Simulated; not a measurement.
## Ta14Mo: nudged elastic band (part 2 of 2)

Continued. System: Ta14Mo (defect cell, 15 atoms in the cell). Method: DFT PBE, scalar-relativistic, plane waves, PAW, no spin polarisation; cutoff 420 eV, 4×4×4 k-mesh, Gaussian smearing of 0.1 eV. The structure derives from a Materials Project entry. It belongs to a series of runs on one base structure; here: climbing-image band for the jump of Mo by 3.06 A.

Geometry of the input (Å; fractional positions):
```
6.6381  0.0000  0.0000
0.0000  6.6381  0.0000
0.0000  0.0000  6.6381
Mo -0.0080  -0.0080  -0.0080
Ta 0.4989  0.0038  0.0038
Ta 0.0038  0.4989  0.0038
Ta 0.0038  0.0038  0.4989
Ta 0.4995  0.4995  0.0073
Ta 0.4995  0.0073  0.4995
Ta 0.7596  0.2452  0.2452
Ta 0.0073  0.4995  0.4995
Ta 0.2452  0.7596  0.2452
Ta 0.2452  0.2452  0.7596
Ta 0.4928  0.4928  0.4928
Ta 0.7524  0.7524  0.2478
Ta 0.7524  0.2478  0.7524
Ta 0.2478  0.7524  0.7524
Ta 0.7499  0.7499  0.7499
```

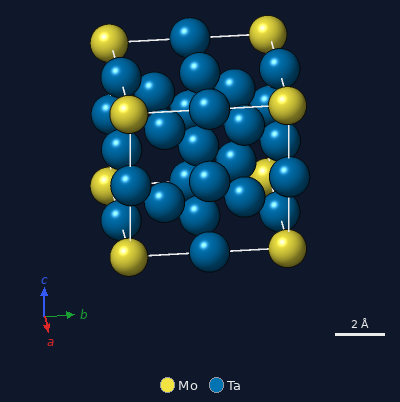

**Figure 1.** The starting structure (spheres-only view of the cell of the calculation, seen at an oblique angle). An atom can appear more than once, as a periodic image.

**Output, continued**
```
  k-point 0: bands = ["-50.3390", "-50.3041", "-50.2791", "-50.2717", "-50.2717", "-50.2521", "-50.2521", "-50.2277", "-50.0906", "-50.0752", "-50.0752", "-50.0581", "-50.0581", "-50.0288", "-43.5361", "-17.7855", "-17.7597", "-17.7597", "-17.3043", "-17.2694", "-17.2681", "-17.2681", "-17.2238", "-17.2238", "-17.0343", "-17.0343", "-17.0122", "-16.9605", "-16.9154", "-16.9154", "-16.8849", "-16.8529", "-16.8529", "-16.8334", "-16.7492", "-16.7492", "-16.7087", "-16.6849", "-16.6849", "-16.6687", "-16.6623", "-16.6181", "-16.6181", "-16.6015", "-16.6015", "-16.5451", "-16.5451", "-16.5249", "-16.5103", "-16.4681", "-16.4588", "-16.4588", "-16.3434", "-16.3434", "-16.3260", "-16.3260", "-16.2745", "-16.2152", "-16.2152", "-16.1939", "9.6626", "12.6633", "12.6633", "12.8459", "12.9725", "12.9725", "13.0685", "13.0685", "13.1513", "13.6369", "13.6891", "13.6891", "14.1285", "14.1285", "14.2305", "14.9630", "14.9630", "15.2051", "15.2051", "15.2297", "15.4222", "15.4395", "15.6959", "15.6959", "15.8236", "16.1668", "16.2753", "16.2753", "16.5215", "16.5215", "16.5376", "16.6997", "16.6997", "17.0660", "17.0660", "17.1294", "17.6126", "17.6126", "17.7073", "17.7073", "17.9090", "17.9090", "17.9096", "17.9566", "18.2290", "18.2579", "18.2579", "18.7114", "18.8478", "18.9023", "18.9023", "18.9316", "19.5409", "19.5409", "19.6961", "19.6961", "20.2045", "20.3983"]
  k-point 1: bands = ["-50.3344", "-50.3064", "-50.2822", "-50.2772", "-50.2714", "-50.2523", "-50.2442", "-50.2298", "-50.0900", "-50.0807", "-50.0755", "-50.0579", "-50.0469", "-50.0348", "-43.5361", "-17.7859", "-17.7545", "-17.7520", "-17.2400", "-17.2362", "-17.2291", "-17.1991", "-17.1933", "-17.1817", "-17.1044", "-17.0786", "-17.0620", "-17.0158", "-17.0084", "-16.9560", "-16.9257", "-16.9207", "-16.8337", "-16.8177", "-16.7796", "-16.7579", "-16.7406", "-16.7317", "-16.6802", "-16.6756", "-16.6357", "-16.6156", "-16.6049", "-16.5659", "-16.5523", "-16.5496", "-16.4892", "-16.4679", "-16.4404", "-16.4298", "-16.4230", "-16.3833", "-16.3620", "-16.3544", "-16.3470", "-16.3244", "-16.3106", "-16.2667", "-16.2487", "-16.2297", "10.2727", "11.4159", "12.8557", "12.9440", "12.9591", "13.1770", "13.4597", "13.4679", "13.5613", "13.8184", "13.8675", "14.0049", "14.0288", "14.0874", "14.5485", "14.7393", "14.8817", "14.8956", "15.1899", "15.2540", "15.4222", "15.5712", "15.5984", "15.8609", "15.8632", "15.9768", "16.1469", "16.2195", "16.2945", "16.4181", "16.4748", "16.5775", "16.6901", "16.8395", "16.9724", "17.0143", "17.0778", "17.1449", "17.2444", "17.2801", "17.3711", "17.3949", "17.6184", "17.9706", "18.2429", "18.3016", "18.5511", "18.6366", "18.6689", "18.9892", "19.1460", "19.2920", "19.5604", "19.6559", "19.7040", "19.7976", "19.9064", "20.2017"]
  k-point 2: bands = ["-50.3344", "-50.3066", "-50.2840", "-50.2737", "-50.2715", "-50.2523", "-50.2467", "-50.2286", "-50.0920", "-50.0772", "-50.0755", "-50.0579", "-50.0500", "-50.0332", "-43.5361", "-17.7861", "-17.7524", "-17.7485", "-17.2509", "-17.2336", "-17.2312", "-17.2260", "-17.2106", "-17.1865", "-17.0887", "-17.0853", "-17.0574", "-17.0325", "-16.9922", "-16.9224", "-16.8949", "-16.8892", "-16.8165", "-16.8153", "-16.7989", "-16.7587", "-16.7397", "-16.7256", "-16.7188", "-16.6790", "-16.6263", "-16.6045", "-16.5985", "-16.5767", "-16.5487", "-16.5460", "-16.5091", "-16.5071", "-16.4750", "-16.4353", "-16.4315", "-16.3712", "-16.3678", "-16.3489", "-16.3333", "-16.3207", "-16.2744", "-16.2679", "-16.2425", "-16.2355", "10.2718", "11.4188", "12.8231", "12.8633", "12.9101", "13.1555", "13.5003", "13.5054", "13.6463", "13.7455", "13.8815", "14.0397", "14.0689", "14.1134", "14.6590", "14.7275", "14.8393", "14.9980", "15.2657", "15.3170", "15.4644", "15.5125", "15.5937", "15.7809", "15.8446", "15.9549", "16.0218", "16.1521", "16.2771", "16.3346", "16.5908", "16.6694", "16.7096", "16.7480", "16.8336", "16.9597", "17.0690", "17.0790", "17.3445", "17.4242", "17.4259", "17.4975", "17.5653", "17.9888", "18.0598", "18.3673", "18.5779", "18.6150", "18.7780", "18.8636", "18.9548", "19.4116", "19.4312", "19.5508", "19.6381", "19.7960", "20.1311", "20.3107"]
  k-point 31: bands = ["-50.3344", "-50.3066", "-50.2840", "-50.2737", "-50.2715", "-50.2523", "-50.2467", "-50.2286", "-50.0920", "-50.0772", "-50.0755", "-50.0579", "-50.0500", "-50.0332", "-43.5361", "-17.7861", "-17.7524", "-17.7485", "-17.2509", "-17.2336", "-17.2312", "-17.2260", "-17.2106", "-17.1865", "-17.0887", "-17.0853", "-17.0574", "-17.0325", "-16.9922", "-16.9224", "-16.8949", "-16.8892", "-16.8165", "-16.8153", "-16.7989", "-16.7587", "-16.7397", "-16.7256", "-16.7188", "-16.6790", "-16.6263", "-16.6045", "-16.5985", "-16.5767", "-16.5487", "-16.5460", "-16.5091", "-16.5071", "-16.4750", "-16.4353", "-16.4315", "-16.3712", "-16.3678", "-16.3489", "-16.3333", "-16.3207", "-16.2744", "-16.2679", "-16.2425", "-16.2355", "10.2718", "11.4188", "12.8231", "12.8633", "12.9101", "13.1555", "13.5003", "13.5054", "13.6463", "13.7455", "13.8815", "14.0397", "14.0689", "14.1134", "14.6590", "14.7275", "14.8393", "14.9980", "15.2657", "15.3170", "15.4644", "15.5125", "15.5937", "15.7809", "15.8446", "15.9549", "16.0218", "16.1521", "16.2771", "16.3346", "16.5908", "16.6694", "16.7096", "16.7480", "16.8336", "16.9597", "17.0690", "17.0790", "17.3445", "17.4242", "17.4259", "17.4975", "17.5653", "17.9888", "18.0598", "18.3673", "18.5779", "18.6150", "18.7780", "18.8636", "18.9548", "19.4116", "19.4312", "19.5508", "19.6381", "19.7960", "20.1311", "20.3107"]
this run last wrote the band of iteration 5 to [file]
--- NEB band (7 images, 5 band iterations, 196 SCF iterations) ---
  forward barrier  = 1.113168 eV
  backward barrier = 1.113169 eV
  lagrangian_above_aufbau_ev (what the smearing adds, to first order; not taken off the barriers): saddle image -0.053042 eV, end points -0.067255 and -0.067253 eV
  climbing image's point = of an order that was not read
  energies are F+E_penalty+E_count in eV, relative to image 0
  image     s (Å)  Δ vs image 0  max|band force component| (eV/Å)
      0    0.0000      0.000000                                 —
      1    0.5112      0.416500                          1.080e-2
      2    1.0224      0.886860                          6.189e-3
  *   3    1.5335      1.113168                          2.335e-3
      4    2.0445      0.886859                          6.190e-3
      5    2.5557      0.416492                          1.080e-2
      6    3.0669     -0.000000                                 —
  climbing-image geometry (image 3):
  cell:  # Å, volume = 292.5070 Å³
    - [6.6381247865, 0.0, 0.0]
    - [0.0, 6.6381247865, 0.0]
    - [0.0, 0.0, 6.6381247865]
  atoms:
    - { symbol: Mo, position: [0.12499996566195537, 0.12499996618520377, 0.12499996705839482] }
    - { symbol: Ta, position: [0.5007193473495494, -0.0008571856097724881, -0.0008571895792079966] }
    - { symbol: Ta, position: [-0.0008571912943376507, 0.5007193419477579, -0.0008571886593468051] }
    - { symbol: Ta, position: [-0.0008571843813289346, -0.000857176383252358, 0.5007193317957989] }
    - { symbol: Ta, position: [0.5011056971530605, 0.5011056921420041, -0.0035972462093159193] }
    - { symbol: Ta, position: [0.5011056949016374, -0.0035972380821228055, 0.5011056991221459] }
    - { symbol: Ta, position: [0.7492805777921158, 0.2508571990878764, 0.2508571939543971] }
    - { symbol: Ta, position: [-0.0035972443111731453, 0.5011056901842889, 0.5011056974679512] }
    - { symbol: Ta, position: [0.2508572066096668, 0.7492805903766251, 0.25085719098688214] }
    - { symbol: Ta, position: [0.2508571965846092, 0.25085718542396973, 0.7492806018933515] }
    - { symbol: Ta, position: [0.4946157480370192, 0.494615743643218, 0.494615756947559] }
    - { symbol: Ta, position: [0.7488942994646587, 0.7488943058694064, 0.2535972582151759] }
    - { symbol: Ta, position: [0.7488943052822427, 0.2535972537896761, 0.7488943076959755] }
    - { symbol: Ta, position: [0.25359726302517016, 0.7488943098499413, 0.7488943060820915] }
    - { symbol: Ta, position: [0.7553843179751547, 0.7553843214251803, 0.7553843130781471] }
```

**The last band as extended XYZ (Å, eV, eV/Å)**
```
15
Lattice="6.6381 0.0000 0.0000 0.0000 6.6381 0.0000 0.0000 0.0000 6.6381" Properties=species:S:1:pos:R:3:forces:R:3 image=0 energy=-144004.40208
Mo   -0.0530   -0.0530   -0.0530   -0.0156  -0.0156  -0.0156
Ta    3.3117    0.0251    0.0251   -0.0036  -0.0038  -0.0038
Ta    0.0251    3.3117    0.0251   -0.0038  -0.0036  -0.0038
Ta    0.0251    0.0251    3.3117   -0.0038  -0.0038  -0.0036
Ta    3.3156    3.3156    0.0485    0.0004   0.0004  -0.0083
Ta    3.3156    0.0485    3.3156    0.0004  -0.0083   0.0004
Ta    5.0426    1.6279    1.6279    0.0095   0.0025   0.0025
Ta    0.0485    3.3156    3.3156   -0.0083   0.0004   0.0004
Ta    1.6279    5.0426    1.6279    0.0025   0.0095   0.0025
Ta    1.6279    1.6279    5.0426    0.0025   0.0025   0.0095
Ta    3.2713    3.2713    3.2713    0.0024   0.0024   0.0024
Ta    4.9942    4.9942    1.6447    0.0011   0.0011   0.0163
Ta    4.9942    1.6447    4.9942    0.0011   0.0163   0.0011
Ta    1.6447    4.9942    4.9942    0.0163   0.0011   0.0011
Ta    4.9777    4.9777    4.9777   -0.0012  -0.0012  -0.0012
15
Lattice="6.6381 0.0000 0.0000 0.0000 6.6381 0.0000 0.0000 0.0000 6.6381" Properties=species:S:1:pos:R:3:forces:R:3 image=1 energy=-144003.98558
Mo    0.2287    0.2287    0.2287   -0.7262  -0.7262  -0.7262
Ta    3.3093   -0.0013   -0.0013   -0.0058   0.0729   0.0729
Ta   -0.0013    3.3093   -0.0013    0.0729  -0.0058   0.0729
Ta   -0.0013   -0.0013    3.3093    0.0729   0.0729  -0.0058
Ta    3.3236    3.3236   -0.0193    0.0489   0.0489   0.0324
Ta    3.3236   -0.0193    3.3236    0.0489   0.0324   0.0489
Ta    4.9988    1.6551    1.6551    0.0465   0.0405   0.0405
Ta   -0.0193    3.3236    3.3236    0.0324   0.0489   0.0489
Ta    1.6551    4.9988    1.6551    0.0405   0.0465   0.0405
Ta    1.6551    1.6551    4.9988    0.0405   0.0405   0.0465
Ta    3.3182    3.3182    3.3182    0.1220   0.1220   0.1220
Ta    4.9925    4.9925    1.6682    0.0938   0.0938  -0.0139
Ta    4.9925    1.6682    4.9925    0.0938  -0.0139   0.0938
Ta    1.6682    4.9925    4.9925   -0.0139   0.0938   0.0938
Ta    5.0021    5.0021    5.0021    0.0329   0.0329   0.0329
15
Lattice="6.6381 0.0000 0.0000 0.0000 6.6381 0.0000 0.0000 0.0000 6.6381" Properties=species:S:1:pos:R:3:forces:R:3 image=2 energy=-144003.51522
Mo    0.5282    0.5282    0.5282   -0.3021  -0.3021  -0.3021
Ta    3.3308   -0.0105   -0.0105    0.0215   0.0133   0.0133
Ta   -0.0105    3.3308   -0.0105    0.0133   0.0215   0.0133
Ta   -0.0105   -0.0105    3.3308    0.0133   0.0133   0.0215
Ta    3.3241    3.3241   -0.0121    0.0210   0.0210   0.0291
Ta    3.3241   -0.0121    3.3241    0.0210   0.0291   0.0210
Ta    4.9999    1.6576    1.6576    0.0411   0.0117   0.0117
Ta   -0.0121    3.3241    3.3241    0.0291   0.0210   0.0210
Ta    1.6576    4.9999    1.6576    0.0117   0.0411   0.0117
Ta    1.6576    1.6576    4.9999    0.0117   0.0117   0.0411
Ta    3.2913    3.2913    3.2913    0.0288   0.0288   0.0288
Ta    4.9740    4.9740    1.6878    0.0257   0.0257   0.0281
Ta    4.9740    1.6878    4.9740    0.0257   0.0281   0.0257
Ta    1.6878    4.9740    4.9740    0.0281   0.0257   0.0257
Ta    5.0064    5.0064    5.0064    0.0104   0.0104   0.0104
15
Lattice="6.6381 0.0000 0.0000 0.0000 6.6381 0.0000 0.0000 0.0000 6.6381" Properties=species:S:1:pos:R:3:forces:R:3 image=3 energy=-144003.28891
Mo    0.8298    0.8298    0.8298    0.0000   0.0000   0.0000
Ta    3.3238   -0.0057   -0.0057   -0.0004   0.0006   0.0006
Ta   -0.0057    3.3238   -0.0057    0.0006  -0.0004   0.0006
Ta   -0.0057   -0.0057    3.3238    0.0006   0.0006  -0.0004
Ta    3.3264    3.3264   -0.0239    0.0000   0.0000  -0.0004
Ta    3.3264   -0.0239    3.3264    0.0000  -0.0004   0.0000
Ta    4.9738    1.6652    1.6652    0.0004  -0.0006  -0.0006
Ta   -0.0239    3.3264    3.3264   -0.0004   0.0000   0.0000
Ta    1.6652    4.9738    1.6652   -0.0006   0.0004  -0.0006
Ta    1.6652    1.6652    4.9738   -0.0006  -0.0006   0.0004
Ta    3.2833    3.2833    3.2833    0.0023   0.0023   0.0023
Ta    4.9713    4.9713    1.6834    0.0000   0.0000   0.0004
Ta    4.9713    1.6834    4.9713    0.0000   0.0004   0.0000
Ta    1.6834    4.9713    4.9713    0.0004   0.0000   0.0000
Ta    5.0143    5.0143    5.0143   -0.0023  -0.0023  -0.0023
15
Lattice="6.6381 0.0000 0.0000 0.0000 6.6381 0.0000 0.0000 0.0000 6.6381" Properties=species:S:1:pos:R:3:forces:R:3 image=4 energy=-144003.51522
Mo    1.1314    1.1314    1.1314    0.3021   0.3021   0.3021
Ta    3.2978    0.0020    0.0020   -0.0411  -0.0117  -0.0117
Ta    0.0020    3.2978    0.0020   -0.0117  -0.0411  -0.0117
Ta    0.0020    0.0020    3.2978   -0.0117  -0.0117  -0.0411
Ta    3.3237    3.3237   -0.0283   -0.0257  -0.0257  -0.0281
Ta    3.3237   -0.0283    3.3237   -0.0257  -0.0281  -0.0257
Ta    4.9669    1.6700    1.6700   -0.0215  -0.0133  -0.0133
Ta   -0.0283    3.3237    3.3237   -0.0281  -0.0257  -0.0257
Ta    1.6700    4.9669    1.6700   -0.0133  -0.0215  -0.0133
Ta    1.6700    1.6700    4.9669   -0.0133  -0.0133  -0.0215
Ta    3.2913    3.2913    3.2913   -0.0104  -0.0104  -0.0104
Ta    4.9736    4.9736    1.6716   -0.0210  -0.0210  -0.0291
Ta    4.9736    1.6716    4.9736   -0.0210  -0.0291  -0.0210
Ta    1.6716    4.9736    4.9736   -0.0291  -0.0210  -0.0210
Ta    5.0064    5.0064    5.0064   -0.0288  -0.0288  -0.0288
15
Lattice="6.6381 0.0000 0.0000 0.0000 6.6381 0.0000 0.0000 0.0000 6.6381" Properties=species:S:1:pos:R:3:forces:R:3 image=5 energy=-144003.98559
Mo    1.4309    1.4309    1.4309    0.7262   0.7262   0.7262
Ta    3.2989    0.0044    0.0044   -0.0465  -0.0405  -0.0405
Ta    0.0044    3.2989    0.0044   -0.0405  -0.0465  -0.0405
Ta    0.0044    0.0044    3.2989   -0.0405  -0.0405  -0.0465
Ta    3.3051    3.3051   -0.0086   -0.0938  -0.0938   0.0139
Ta    3.3051   -0.0086    3.3051   -0.0938   0.0139  -0.0938
Ta    4.9884    1.6608    1.6608    0.0058  -0.0729  -0.0729
Ta   -0.0086    3.3051    3.3051    0.0139  -0.0938  -0.0938
Ta    1.6608    4.9884    1.6608   -0.0729   0.0058  -0.0729
Ta    1.6608    1.6608    4.9884   -0.0729  -0.0729   0.0058
Ta    3.2956    3.2956    3.2956   -0.0329  -0.0329  -0.0329
Ta    4.9741    4.9741    1.6788   -0.0489  -0.0489  -0.0324
Ta    4.9741    1.6788    4.9741   -0.0489  -0.0324  -0.0489
Ta    1.6788    4.9741    4.9741   -0.0324  -0.0489  -0.0489
Ta    4.9795    4.9795    4.9795   -0.1220  -0.1220  -0.1220
15
Lattice="6.6381 0.0000 0.0000 0.0000 6.6381 0.0000 0.0000 0.0000 6.6381" Properties=species:S:1:pos:R:3:forces:R:3 image=6 energy=-144004.40208
Mo    1.7125    1.7125    1.7125    0.0156   0.0156   0.0156
Ta    3.2550    0.0316    0.0316   -0.0095  -0.0025  -0.0025
Ta    0.0316    3.2550    0.0316   -0.0025  -0.0095  -0.0025
Ta    0.0316    0.0316    3.2550   -0.0025  -0.0025  -0.0095
Ta    3.3034    3.3034    0.0149   -0.0011  -0.0011  -0.0163
Ta    3.3034    0.0149    3.3034   -0.0011  -0.0163  -0.0011
Ta    4.9860    1.6344    1.6344    0.0036   0.0038   0.0038
Ta    0.0149    3.3034    3.3034   -0.0163  -0.0011  -0.0011
Ta    1.6344    4.9860    1.6344    0.0038   0.0036   0.0038
Ta    1.6344    1.6344    4.9860    0.0038   0.0038   0.0036
Ta    3.3199    3.3199    3.3199    0.0012   0.0012   0.0012
Ta    4.9821    4.9821    1.6110   -0.0004  -0.0004   0.0083
Ta    4.9821    1.6110    4.9821   -0.0004   0.0083  -0.0004
Ta    1.6110    4.9821    4.9821    0.0083  -0.0004  -0.0004
Ta    5.0264    5.0264    5.0264   -0.0024  -0.0024  -0.0024
```

**Results in brief**

```csv
quantity,value
outcome,converged
"highest image above the start",1.113 eV
"highest image above the end",1.113 eV
electrons treated,196
hardware,"4 threads of Arm Neoverse V2, 24 GiB of memory available, shared host"
wall time,20 min (CPU time 53 min)
peak memory,4.3 GiB
```

**Remarks**

Spin–orbit coupling is left out, which matters for Ta. The order of the saddle point was not checked.
